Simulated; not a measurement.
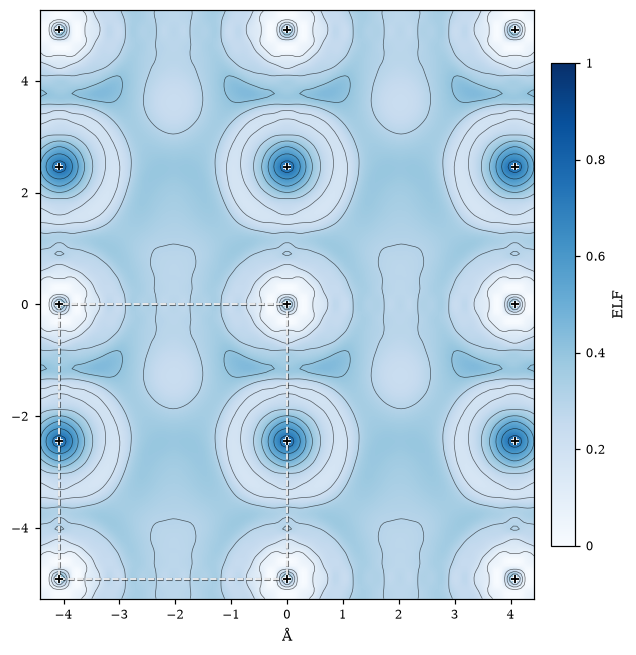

The ELF on a plane through atoms (crosses mark nuclei in the plane).

Theory: DFT PBE, scalar-relativistic, plane waves, PAW.

Candidates:
A. SiGe, a = 6.83 Å, b = 3.94 Å, c = 6.51 Å, α = 90.00°, β = 90.00°, γ = 90.00°. Space group Cm; a structure from a database of computed crystals, not necessarily the ambient phase; changed on purpose from its base cell (atom 3 (Ge) moved -0.200 A towards its neighbour atom 2 (Si) at 2.419 A); not relaxed (largest force 1.7 eV/Å).
B. Ga$_{3}$Ni$_{2}$, a = 4.08 Å, b = 4.08 Å, c = 4.92 Å, α = 90.00°, β = 90.00°, γ = 120.00°. Space group P-3m1; a cell that goes back to a database of computed crystals (as listed there, or changed since), not necessarily the ambient phase; computed without spin polarisation.

Q: Which candidate gave the map?

A: Candidate B: Ga$_{3}$Ni$_{2}$ on the (100) plane of the conventional cell, which holds Ga and Ni. Ga–Ni (2.45 Å): the ELF is about 0.40 at the midpoint.

Wall-clock times: PBE single point (4 atoms), 15 s on one thread of AMD EPYC 9R45 (Zen 5); PBE cell relaxation (5 atoms), 61 s on one thread of Intel Xeon 6975P-C (Granite Rapids). The times give a sense of scale, and aren't a controlled comparison. The hosts were shared with other jobs. The program was a development build.
